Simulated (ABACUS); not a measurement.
## Electronic-structure run, with input and output: Si (part 2 of 2)

The same run, continued: Si (Fd-3m, 2 atoms in the cell); Kohn-Sham DFT of a periodic cell, SCAN, SG15 ONCV 1.2 PBE, no spin polarisation (ABACUS 3.10.1); cutoff 1360.57 eV, 6×6×6 k-mesh, fermi-dirac of 0.05 eV. The structure derives from a Materials Project entry.

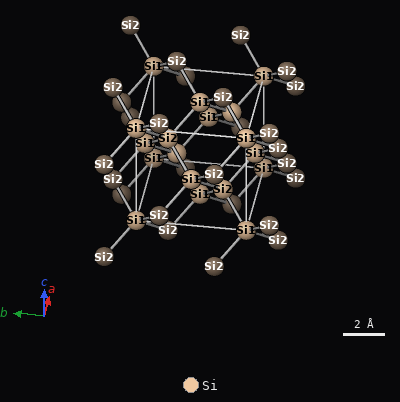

Fig. 1: The structure as given in the input (ball-and-stick view of the cell 4 times as large as that of the calculation, set on its symmetry axes, seen at an oblique angle; neighbours outside the cell are drawn fainter; atoms are numbered from 1 in the order of the input).

**Standard output**
```
ABACUS v3.10.1

               Atomic-orbital Based Ab-initio Computation at UStc

 dft_functional readin is: scan
 dft_functional in pseudopot file is: PBE
 Please make sure this is what you need
 UNIFORM GRID DIM        : 48 * 48 * 48
 UNIFORM GRID DIM(BIG)   : 12 * 12 * 12
 ---------------------------------------------------------
 Self-consistent calculations for electrons
 ---------------------------------------------------------
 SPIN    KPOINTS         PROCESSORS  THREADS     NBASE
 1       16              4           4           26
 ---------------------------------------------------------
 Use Systematically Improvable Atomic bases
 ---------------------------------------------------------
 ELEMENT ORBITALS        NBASE       NATOM       XC
 Si      2s2p1d-7au      13          2
 ---------------------------------------------------------
 Initial plane wave basis and FFT box
 ---------------------------------------------------------
 -------------------------------------------
 SELF-CONSISTENT :
 -------------------------------------------
 START CHARGE      : atomic
 ITER       ETOT/eV          EDIFF/eV         DRHO         DKIN
 GE1     -2.14299557e+02   0.00000000e+00   1.3100e-01   9.8014e-02
 GE2     -2.14343117e+02  -4.35600920e-02   6.5378e-02   3.5399e-02
 GE3     -2.14350250e+02  -7.13311896e-03   2.1606e-02   7.8583e-03
 GE4     -2.14350712e+02  -4.61585558e-04   3.4597e-03   1.2927e-04
 GE5     -2.14350723e+02  -1.07145638e-05   9.4500e-05   6.0867e-05
 GE6     -2.14350723e+02   4.38657214e-09   3.9643e-05   6.5234e-06
 GE7     -2.14350723e+02  -4.05012141e-09   2.7733e-06   1.2389e-06
 GE8     -2.14350723e+02   4.49535489e-10   5.1928e-07   5.5747e-08
 GE9     -2.14350723e+02  -7.06930810e-11   1.7611e-08   2.4659e-08
----------------------------------------------------------------
 TOTAL-STRESS (KBAR)
----------------------------------------------------------------
        13.1066047396         0.0000000000         0.0000000000
        -0.0000000000        13.1066047396         0.0000000000
        -0.0000000000         0.0000000000        13.1066047396
----------------------------------------------------------------
 TOTAL-PRESSURE: 13.106605 KBAR
```

**File mulliken.txt**
```
 0
CALCULATE THE MULLIkEN ANALYSIS FOR EACH ATOM
 Total charge:	8
Decomposed Mulliken populations
0                             Zeta of Si              Spin 1
s                                      0              1.4535
s                                      1              0.0190
SUM OVER M+Zeta                                       1.4724

pz                                     0              0.7324
px                                     0              0.7618
py                                     0              0.8005
SUM OVER M                                            2.2947
pz                                     1             -0.0303
px                                     1             -0.0149
py                                     1             -0.0099
SUM OVER M                                           -0.0551
SUM OVER M+Zeta                                       2.2397

dz^2                                   0              0.0499
dxz                                    0              0.0688
dyz                                    0              0.0575
dx^2-y^2                               0              0.0216
dxy                                    0              0.0901
SUM OVER M                                            0.2879
SUM OVER M+Zeta                                       0.2879

SUM OVER M+Zeta+L                                     4.0000

Total Charge on atom:                 Si              4.0000


1                             Zeta of Si              Spin 1
s                                      0              1.4535
s                                      1              0.0190
SUM OVER M+Zeta                                       1.4724

pz                                     0              0.7324
px                                     0              0.7618
py                                     0              0.8005
SUM OVER M                                            2.2947
pz                                     1             -0.0303
px                                     1             -0.0149
py                                     1             -0.0099
SUM OVER M                                           -0.0551
SUM OVER M+Zeta                                       2.2397

dz^2                                   0              0.0499
dxz                                    0              0.0688
dyz                                    0              0.0575
dx^2-y^2                               0              0.0216
dxy                                    0              0.0901
SUM OVER M                                            0.2879
SUM OVER M+Zeta                                       0.2879

SUM OVER M+Zeta+L                                     4.0000

Total Charge on atom:                 Si              4.0000
```

This output came from the following input.

**Input file**
```python
"""ABACUS run from a structure file: ASE reads it, the script writes STRU, KPT and INPUT."""
import re
import subprocess
import spglib
from ase import Atoms
from ase.io import read
from ase.units import Bohr

atoms = read("Si.cif")
cell, frac, numbers = spglib.standardize_cell((atoms.cell[:], atoms.get_scaled_positions(), atoms.numbers), to_primitive=True, symprec=1e-4)
atoms = Atoms(numbers=numbers, cell=cell, scaled_positions=frac, pbc=True)  # the primitive cell
atoms = atoms[(-atoms.numbers).argsort(kind="stable")]  # ABACUS lists atoms element by element
pseudo = {'Si': 'Si_ONCV_PBE-1.2.upf'}
orbital = {'Si': 'Si_confined-atom_7au_2s2p1d.orb'}
magmoms = None
kmesh = [6, 6, 6]
params = {
    'suffix': 'Si',
    'calculation': 'scf',
    'basis_type': 'lcao',
    'pseudo_dir': './',
    'orbital_dir': './',
    'symmetry': 1,
    'dft_functional': 'scan',
    'ecutwfc': 100,
    'pseudo_rcut': 10,
    'nspin': 1,
    'nbands': 14,
    'ks_solver': 'genelpa',
    'smearing_method': 'fd',
    'smearing_sigma': 0.00367493,
    'scf_thr': 1e-07,
    'scf_nmax': 100,
    'mixing_type': 'broyden',
    'mixing_beta': 0.7,
    'cal_force': 1,
    'cal_stress': 1,
    'mixing_tau': 1,
    'out_mul': 1,
    'out_chg': 1,
    'out_pot': 2,
    'out_elf': 1,
}

symbols = atoms.get_chemical_symbols()
elements = list(dict.fromkeys(symbols))
lines = ["ATOMIC_SPECIES"] + [f"{e} {atoms.get_masses()[symbols.index(e)]:.4f} {pseudo[e]}" for e in elements]
if orbital:
    lines += ["", "NUMERICAL_ORBITAL"] + [orbital[e] for e in elements]
lines += ["", "LATTICE_CONSTANT", f"{1 / Bohr:.10f}", "", "LATTICE_VECTORS"]
lines += [" ".join(f"{x:.10f}" for x in v) for v in atoms.cell]
lines += ["", "ATOMIC_POSITIONS", "Direct"]
for e in elements:
    lines += ["", e, "0.0", str(symbols.count(e))]
    for i, p in enumerate(atoms.get_scaled_positions(wrap=False)):
        if symbols[i] == e:
            mag = "" if magmoms is None else " mag " + " ".join(str(x) for x in (magmoms[i] if isinstance(magmoms[i], list) else [magmoms[i]]))
            lines.append(" ".join(f"{x:.10f}" for x in p) + " 1 1 1" + mag)
open("STRU", "w").write("\n".join(lines) + "\n")
open("KPT", "w").write("K_POINTS\n0\nGamma\n%d %d %d 0 0 0\n" % tuple(kmesh))
open("INPUT", "w").write("INPUT_PARAMETERS\n" + "".join(f"{k:<20s}{v}\n" for k, v in params.items()))

done = subprocess.run(['mpirun', '-np', '4', 'abacus'])
if done.returncode:
    raise SystemExit(done.returncode)
log = open("OUT.Si/running_scf.log").read()
print("final energy (eV):", re.findall(r"FINAL_ETOT_IS (\S+)", log))
```

**File Si.cif**
```
data_Si
_cell_length_a 5.44370237
_cell_length_b 5.44370237
_cell_length_c 5.44370237
_cell_angle_alpha 90.00000000
_cell_angle_beta 90.00000000
_cell_angle_gamma 90.00000000
_space_group_name_H-M_alt 'Fd-3m'
_space_group_name_Hall 'F 4d 2 3 -1d'
_space_group_IT_number 227
loop_
_space_group_symop_operation_xyz
'x,y,z'
'-y+1/4,x+1/4,z+1/4'
'-x,-y+1/2,z+1/2'
'y+3/4,-x+1/4,z+3/4'
'x,-y,-z'
'-y+1/4,-x+3/4,-z+3/4'
'-x,y+1/2,-z+1/2'
'y+3/4,x+3/4,-z+1/4'
'z,x,y'
'z+1/4,-y+1/4,x+1/4'
'z+1/2,-x,-y+1/2'
'z+3/4,y+3/4,-x+1/4'
'-z,x,-y'
'-z+3/4,-y+1/4,-x+3/4'
'-z+1/2,-x,y+1/2'
'-z+1/4,y+3/4,x+3/4'
'y,z,x'
'x+1/4,z+1/4,-y+1/4'
'-y+1/2,z+1/2,-x'
'-x+1/4,z+3/4,y+3/4'
'-y,-z,x'
'-x+3/4,-z+3/4,-y+1/4'
'y+1/2,-z+1/2,-x'
'x+3/4,-z+1/4,y+3/4'
'-x+1/4,-y+1/4,-z+1/4'
'y,-x,-z'
'x+1/4,y+3/4,-z+3/4'
'-y+1/2,x,-z+1/2'
'-x+1/4,y+1/4,z+1/4'
'y,x+1/2,z+1/2'
'x+1/4,-y+3/4,z+3/4'
'-y+1/2,-x+1/2,z'
'-z+1/4,-x+1/4,-y+1/4'
'-z,y,-x'
'-z+3/4,x+1/4,y+3/4'
'-z+1/2,-y+1/2,x'
'z+1/4,-x+1/4,y+1/4'
'z+1/2,y,x+1/2'
'z+3/4,x+1/4,-y+3/4'
'z,-y+1/2,-x+1/2'
'-y+1/4,-z+1/4,-x+1/4'
'-x,-z,y'
'y+3/4,-z+3/4,x+1/4'
'x,-z+1/2,-y+1/2'
'y+1/4,z+1/4,-x+1/4'
'x+1/2,z+1/2,y'
'-y+3/4,z+3/4,x+1/4'
'-x+1/2,z,-y+1/2'
'x,y+1/2,z+1/2'
'-y+1/4,x+3/4,z+3/4'
'-x,-y,z'
'y+3/4,-x+3/4,z+1/4'
'x,-y+1/2,-z+1/2'
'-y+1/4,-x+1/4,-z+1/4'
'-x,y,-z'
'y+3/4,x+1/4,-z+3/4'
'z,x+1/2,y+1/2'
'z+1/4,-y+3/4,x+3/4'
'z+1/2,-x+1/2,-y'
'z+3/4,y+1/4,-x+3/4'
'-z,x+1/2,-y+1/2'
'-z+3/4,-y+3/4,-x+1/4'
'-z+1/2,-x+1/2,y'
'-z+1/4,y+1/4,x+1/4'
'y,z+1/2,x+1/2'
'x+1/4,z+3/4,-y+3/4'
'-y+1/2,z,-x+1/2'
'-x+1/4,z+1/4,y+1/4'
'-y,-z+1/2,x+1/2'
'-x+3/4,-z+1/4,-y+3/4'
'y+1/2,-z,-x+1/2'
'x+3/4,-z+3/4,y+1/4'
'-x+1/4,-y+3/4,-z+3/4'
'y,-x+1/2,-z+1/2'
'x+1/4,y+1/4,-z+1/4'
'-y+1/2,x+1/2,-z'
'-x+1/4,y+3/4,z+3/4'
'y,x,z'
'x+1/4,-y+1/4,z+1/4'
'-y+1/2,-x,z+1/2'
'-z+1/4,-x+3/4,-y+3/4'
'-z,y+1/2,-x+1/2'
'-z+3/4,x+3/4,y+1/4'
'-z+1/2,-y,x+1/2'
'z+1/4,-x+3/4,y+3/4'
'z+1/2,y+1/2,x'
'z+3/4,x+3/4,-y+1/4'
'z,-y,-x'
'-y+1/4,-z+3/4,-x+3/4'
'-x,-z+1/2,y+1/2'
'y+3/4,-z+1/4,x+3/4'
'x,-z,-y'
'y+1/4,z+3/4,-x+3/4'
'x+1/2,z,y+1/2'
'-y+3/4,z+1/4,x+3/4'
'-x+1/2,z+1/2,-y'
'x+1/2,y,z+1/2'
'-y+3/4,x+1/4,z+3/4'
'-x+1/2,-y+1/2,z'
'y+1/4,-x+1/4,z+1/4'
'x+1/2,-y,-z+1/2'
'-y+3/4,-x+3/4,-z+1/4'
'-x+1/2,y+1/2,-z'
'y+1/4,x+3/4,-z+3/4'
'z+1/2,x,y+1/2'
'z+3/4,-y+1/4,x+3/4'
'z,-x,-y'
'z+1/4,y+3/4,-x+3/4'
'-z+1/2,x,-y+1/2'
'-z+1/4,-y+1/4,-x+1/4'
'-z,-x,y'
'-z+3/4,y+3/4,x+1/4'
'y+1/2,z,x+1/2'
'x+3/4,z+1/4,-y+3/4'
'-y,z+1/2,-x+1/2'
'-x+3/4,z+3/4,y+1/4'
'-y+1/2,-z,x+1/2'
'-x+1/4,-z+3/4,-y+3/4'
'y,-z+1/2,-x+1/2'
'x+1/4,-z+1/4,y+1/4'
'-x+3/4,-y+1/4,-z+3/4'
'y+1/2,-x,-z+1/2'
'x+3/4,y+3/4,-z+1/4'
'-y,x,-z'
'-x+3/4,y+1/4,z+3/4'
'y+1/2,x+1/2,z'
'x+3/4,-y+3/4,z+1/4'
'-y,-x+1/2,z+1/2'
'-z+3/4,-x+1/4,-y+3/4'
'-z+1/2,y,-x+1/2'
'-z+1/4,x+1/4,y+1/4'
'-z,-y+1/2,x+1/2'
'z+3/4,-x+1/4,y+3/4'
'z,y,x'
'z+1/4,x+1/4,-y+1/4'
'z+1/2,-y+1/2,-x'
'-y+3/4,-z+1/4,-x+3/4'
'-x+1/2,-z,y+1/2'
'y+1/4,-z+3/4,x+3/4'
'x+1/2,-z+1/2,-y'
'y+3/4,z+1/4,-x+3/4'
'x,z+1/2,y+1/2'
'-y+1/4,z+3/4,x+3/4'
'-x,z,-y'
'x+1/2,y+1/2,z'
'-y+3/4,x+3/4,z+1/4'
'-x+1/2,-y,z+1/2'
'y+1/4,-x+3/4,z+3/4'
'x+1/2,-y+1/2,-z'
'-y+3/4,-x+1/4,-z+3/4'
'-x+1/2,y,-z+1/2'
'y+1/4,x+1/4,-z+1/4'
'z+1/2,x+1/2,y'
'z+3/4,-y+3/4,x+1/4'
'z,-x+1/2,-y+1/2'
'z+1/4,y+1/4,-x+1/4'
'-z+1/2,x+1/2,-y'
'-z+1/4,-y+3/4,-x+3/4'
'-z,-x+1/2,y+1/2'
'-z+3/4,y+1/4,x+3/4'
'y+1/2,z+1/2,x'
'x+3/4,z+3/4,-y+1/4'
'-y,z,-x'
'-x+3/4,z+1/4,y+3/4'
'-y+1/2,-z+1/2,x'
'-x+1/4,-z+1/4,-y+1/4'
'y,-z,-x'
'x+1/4,-z+3/4,y+3/4'
'-x+3/4,-y+3/4,-z+1/4'
'y+1/2,-x+1/2,-z'
'x+3/4,y+1/4,-z+3/4'
'-y,x+1/2,-z+1/2'
'-x+3/4,y+3/4,z+1/4'
'y+1/2,x,z+1/2'
'x+3/4,-y+1/4,z+3/4'
'-y,-x,z'
'-z+3/4,-x+3/4,-y+1/4'
'-z+1/2,y+1/2,-x'
'-z+1/4,x+3/4,y+3/4'
'-z,-y,x'
'z+3/4,-x+3/4,y+1/4'
'z,y+1/2,x+1/2'
'z+1/4,x+3/4,-y+3/4'
'z+1/2,-y,-x+1/2'
'-y+3/4,-z+3/4,-x+1/4'
'-x+1/2,-z+1/2,y'
'y+1/4,-z+1/4,x+1/4'
'x+1/2,-z,-y+1/2'
'y+3/4,z+3/4,-x+1/4'
'x,z,y'
'-y+1/4,z+1/4,x+1/4'
'-x,z+1/2,-y+1/2'
loop_
_atom_site_label
_atom_site_type_symbol
_atom_site_symmetry_multiplicity
_atom_site_Wyckoff_symbol
_atom_site_fract_x
_atom_site_fract_y
_atom_site_fract_z
_atom_site_occupancy
Si1 Si 8 a 0.5000000000 0.0000000000 0.5000000000 1
```

**File INPUT**
```
INPUT_PARAMETERS
suffix              Si
calculation         scf
basis_type          lcao
pseudo_dir          ./
orbital_dir         ./
symmetry            1
dft_functional      scan
ecutwfc             100
pseudo_rcut         10
nspin               1
nbands              14
ks_solver           genelpa
smearing_method     fd
smearing_sigma      0.00367493
scf_thr             1e-07
scf_nmax            100
mixing_type         broyden
mixing_beta         0.7
cal_force           1
cal_stress          1
mixing_tau          1
out_mul             1
out_chg             1
out_pot             2
out_elf             1
```

**File STRU**
```
ATOMIC_SPECIES
Si 28.0850 Si_ONCV_PBE-1.2.upf

NUMERICAL_ORBITAL
Si_confined-atom_7au_2s2p1d.orb

LATTICE_CONSTANT
1.8897261258

LATTICE_VECTORS
0.0000000000 2.7218511850 2.7218511850
2.7218511850 0.0000000000 2.7218511850
2.7218511850 2.7218511850 0.0000000000

ATOMIC_POSITIONS
Direct

Si
0.0
2
0.0000000000 0.0000000000 -0.0000000000 1 1 1
0.2500000000 0.2500000000 0.2500000000 1 1 1
```

**File KPT**
```
K_POINTS
0
Gamma
6 6 6 0 0 0
```

Run as:
```bash
OMP_NUM_THREADS=1 python run_abacus.py > log
```

**Results in brief**

- outcome: converged
- space group (tolerance 0.01 Å): Fd-3m (227)
- electrons treated: 8
- free energy: −214.3507 eV
- Fermi energy of the self-consistent step: 6.528 eV
- gap on the k-point mesh: 1.02 eV
- pressure: 1.31 GPa
- largest force (length of the vector): under 0.001 eV/Å
- hardware: 4 threads of AMD EPYC (Zen 5), 16 GiB of memory available, shared host

**Remarks**

Points of doubt noted for this run: home made orbitals.
